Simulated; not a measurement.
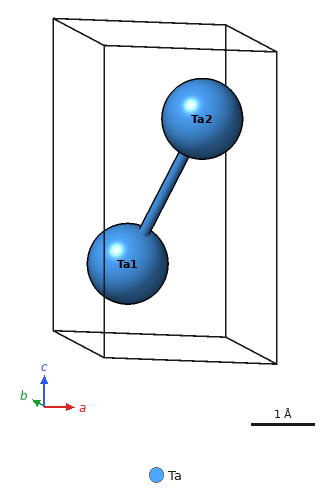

The input geometry of run A (ball-and-stick view of the cell of the calculation, seen slightly off an axis; atoms are numbered from 1 in the order of the input). Near neighbours in the crystal (not all of them lie inside the picture): Ta has 12 Ta at 2.86 to 3.04 Å.

**Two runs on Ta**

System: Ta (P6₃/mmc, 2 atoms in the cell).
Method of run A: Kohn-Sham DFT of a periodic cell, LDA, built-in PAW, no spin polarisation.

The structure derives from a Materials Project entry. Text and figures count atoms from 1; the logs count them from 0 in places.

Input file, run A:
```yaml
crystal:
  lattice:
    - [2.8611730502, 0.0, 0.0]
    - [-1.4305865251, 2.4778485461, 0.0]
    - [0.0, 0.0, 5.0964509272]
  atoms:
    - { symbol: Ta, position: [0.3333333333, 0.6666666667, 0.25] }
    - { symbol: Ta, position: [0.6666666667, 0.3333333333, 0.75] }
hamiltonian:
  xc: lda
  pseudopotentials: { kind: paw }
kpoints:
  mp_grid: { grid: [11, 11, 5] }
scf:
  occupations: { method: fermi_dirac, width: 0.05 }
output:
  forces: true
  stress: true
  eigenvalues: true
  write_density: true
  write_potential: true
  elf: true
  volumetric_format: npy
```

Launched with:
```bash
dft run input.yaml --threads 2 --pin off --max-ram 5632MiB --backend cpu --events-out ev --progress --plain --runs-dir out
```

Hardware: 2 threads of Intel Xeon (Granite Rapids), 64 GiB of memory available, shared host.

Output, shortened to warnings, some set-up lines, iterations and results (run A):
```
Basis set: ecut = 420 eV, 713 PW (Γ)
Symmetry: 24 space group operations
k-points: 48 of 605
Initial density: superposition of atomic densities (neutral atoms: chi_scale 0, normalization atom), corrected by the library's trained network
[...]
SCF iter   1: F=—  HF=-19364.630002 eV  |F-HF|=—  |Δ(HF+E_count)|=         —  Δρ=8.56e-3  dr2=2.32e-2  ethr=1.77e-3  ⟨swp⟩=5.7  Hψ=3690  notcnv=0
SCF iter   2: F=—  HF=-19364.624990 eV  |F-HF|=—  |Δ(HF+E_count)|=   5.01e-3  Δρ=5.37e-3  dr2=9.93e-3  ethr=8.93e-5  ⟨swp⟩=1.2  Hψ=1208  notcnv=0
SCF iter   3: F=—  HF=-19364.621632 eV  |F-HF|=—  |Δ(HF+E_count)|=   3.36e-3  Δρ=5.58e-4  dr2=6.46e-5  ethr=3.82e-5  ⟨swp⟩=2.0  Hψ=1056  notcnv=0
SCF iter   4: F=—  HF=-19364.621614 eV  |F-HF|=—  |Δ(HF+E_count)|=   1.81e-5  Δρ=1.25e-4  dr2=3.09e-6  ethr=2.49e-7  ⟨swp⟩=2.6  Hψ=1542  notcnv=0
SCF iter   5: F=—  HF=-19364.621613 eV  |F-HF|=—  |Δ(HF+E_count)|=   3.86e-7  Δρ=3.49e-5  dr2=2.31e-7  ethr=1.19e-8  ⟨swp⟩=1.8  Hψ=981  notcnv=0
SCF iter   6: F=-19364.621613 eV  HF=-19364.621613 eV  |F-HF|=1.17e-9  |Δ(HF+E_count)|=   4.83e-8  Δρ=4.34e-6  dr2=3.13e-9  ethr=3.85e-10  ⟨swp⟩=8.9  Hψ=5141  notcnv=0
SCF 1 converged in 6 iterations: F = -19364.621613 eV  dr2 = 3.13e-9
SCF converged after 6 iterations
Free energy (F): -19364.621613 eV
Harris-Foulkes:  -19364.621613 eV  (|F-HF|=1.17e-9)
Internal energy: -19364.605243 eV  (E = F + TS)
E sigma→0 (E₀):  -19364.613428 eV
Entropy (-TS):   -0.016370 eV (-8.185 meV/atom)
Fermi energy:    18.673722 eV
--- Per-component energies (eV) ---
  E_band       = -215.930026
  E_kinetic    = 733.224705
  E_local      = -1119.105165  (includes V_loc(G=0)·N_el)
  E_nonlocal   = 41.485792
  E_hartree    = 386.258945
  E_xc         = -433.624812
  E_vxc        = -408.089457  (∫ρ·V_xc dr)
  E_paw        = -16297.788870  (= ΣΔE_a)
  E_vpaw       = -235.963906  (= ΣTr[D̂ρ^β])
  E_aug_tail   = 0.000276  (compensation charges beyond the density's cutoff)
  E_ewald      = -2675.573921
  E_core_change = 0.517806  (= ΣΔE_core)
  E_smearing   = -0.016370  (= −TS)
  E_closure    = -0.000000  (closes the sum)
  Σ components = -19364.621613   (vs F -19364.621613, Δ=0.00e0)
--- Forces (eV/Å), atoms counted from 1 ---
  atom   1  Ta     0.00000000    -0.00000000     0.00000000
  atom   2  Ta     0.00000000     0.00000000     0.00000000
  max |Σ_I F_I| component: 4.63e-18 eV/Å
--- Stress (GPa, compression-positive) ---
       -5.348568      -0.000000       0.000000
        0.000000      -5.348568       0.000000
        0.000000       0.000000      -3.103121
  P = ⅓ Tr σ = -4.6001 GPa (-46.001 kbar)
```

Run B used a changed input.

The two runs side by side:

```csv
quantity,run A,run B
outcome,converged,converged
free energy per atom (eV),−9682.3108,−9944.0188
"energy per atom, smearing taken to zero (eV)",−9682.3067,−9944.0143
gap on the mesh (eV),0.00,0.00
pressure (GPa),−4.60,4.54
largest force (eV/Å),0.000,0.000
SCF iterations,6,6
irreducible k-points,48,48
plane waves at Γ,713,907
wall time (shared host),0.85 s,2.4 s
```

What was changed in the input?

The change (lines with − go, lines with + come):
```diff
-  xc: lda
+  xc: r2scan
```

The total energies belong to different methods, so their difference says nothing on which is more stable or more accurate. The pressure goes from −4.60 to 4.54 GPa. The functional changes from LDA to r2SCAN. The number of SCF iterations is the same. The default cutoff goes from 420 to 500 eV with the change. The plane waves at Γ go from 713 to 907.

Output, shortened to warnings, some set-up lines, iterations and results (run B):
```
Basis set: ecut = 500 eV, 907 PW (Γ), exchange–correlation on 96×96×160 points (64 copies of the dense FFT grid, shifted against one another)
Symmetry: 24 space group operations
k-points: 48 of 605
Initial density: superposition of atomic densities (neutral atoms: chi_scale 0, normalization atom), corrected by the library's trained network
[...]
SCF iter   1: F=—  HF=-19888.002971 eV  |F-HF|=—  |Δ(HF+E_count)|=         —  Δρ=8.77e-3  dr2=1.43e-2  dr2_τ=3.34e-2  ethr=1.77e-3  ⟨swp⟩=5.7  Hψ=4081  notcnv=0
SCF iter   2: F=—  HF=-19888.036510 eV  |F-HF|=—  |Δ(HF+E_count)|=   3.35e-2  Δρ=5.60e-3  dr2=5.85e-3  dr2_τ=5.45e-4  ethr=5.49e-5  ⟨swp⟩=2.0  Hψ=1631  notcnv=0
SCF iter   3: F=—  HF=-19888.037520 eV  |F-HF|=—  |Δ(HF+E_count)|=   1.01e-3  Δρ=7.11e-4  dr2=1.20e-4  dr2_τ=3.00e-5  ethr=2.25e-5  ⟨swp⟩=2.0  Hψ=1071  notcnv=0
SCF iter   4: F=—  HF=-19888.037557 eV  |F-HF|=—  |Δ(HF+E_count)|=   3.71e-5  Δρ=2.89e-4  dr2=2.16e-5  dr2_τ=1.32e-6  ethr=4.62e-7  ⟨swp⟩=2.6  Hψ=1364  notcnv=0
SCF iter   5: F=—  HF=-19888.037561 eV  |F-HF|=—  |Δ(HF+E_count)|=   4.22e-6  Δρ=6.20e-5  dr2=7.23e-7  dr2_τ=1.12e-7  ethr=8.29e-8  ⟨swp⟩=2.5  Hψ=1062  notcnv=0
SCF iter   6: F=-19888.037562 eV  HF=-19888.037562 eV  |F-HF|=4.67e-8  |Δ(HF+E_count)|=   5.01e-7  Δρ=1.74e-5  dr2=5.37e-8  dr2_τ=5.44e-9  ethr=3.85e-10  ⟨swp⟩=9.9  Hψ=5810  …
SCF 1 converged in 6 iterations: F = -19888.037562 eV  dr2 = 5.37e-8
SCF converged after 6 iterations
Free energy (F): -19888.037562 eV
Harris-Foulkes:  -19888.037562 eV  (|F-HF|=4.67e-8)
Internal energy: -19888.019549 eV  (E = F + TS)
E sigma→0 (E₀):  -19888.028555 eV
Entropy (-TS):   -0.018013 eV (-9.007 meV/atom)
Fermi energy:    18.940211 eV
--- Per-component energies (eV) ---
  E_band       = -233.026702
  E_kinetic    = 734.898342
  E_local      = -1106.995220  (includes V_loc(G=0)·N_el)
  E_nonlocal   = 30.452480
  E_hartree    = 385.705880
  E_xc         = -408.932432
  E_vxc        = -444.356176  (∫ρ·V_xc dr)
  E_paw        = -16846.062272  (= ΣΔE_a)
  E_vpaw       = -240.933265  (= ΣTr[D̂ρ^β])
  E_aug_tail   = 0.000155  (compensation charges beyond the density's cutoff)
  E_vtau       = 22.496694  (kinetic-family band-sum trace: ∫τ·v_τ [+ j·A + Jᵃ·Aᵃ] dr)
  E_ewald      = -2675.573921
  E_core_change = -1.512561  (= ΣΔE_core)
  E_smearing   = -0.018013  (= −TS)
  E_closure    = 0.000000  (closes the sum)
  Σ components = -19888.037562   (vs F -19888.037562, Δ=0.00e0)
--- Forces (eV/Å), atoms counted from 1 ---
  atom   1  Ta     0.00000000    -0.00000000     0.00000000
  atom   2  Ta    -0.00000000     0.00000000     0.00000000
  max |Σ_I F_I| component: 2.31e-18 eV/Å
--- Stress (GPa, compression-positive) ---
        4.232053      -0.000000       0.000000
        0.000000       4.232053       0.000000
        0.000000       0.000000       5.158551
  P = ⅓ Tr σ = 4.5409 GPa (45.409 kbar)
```

For both runs: Spin–orbit coupling is left out, which matters for Ta.
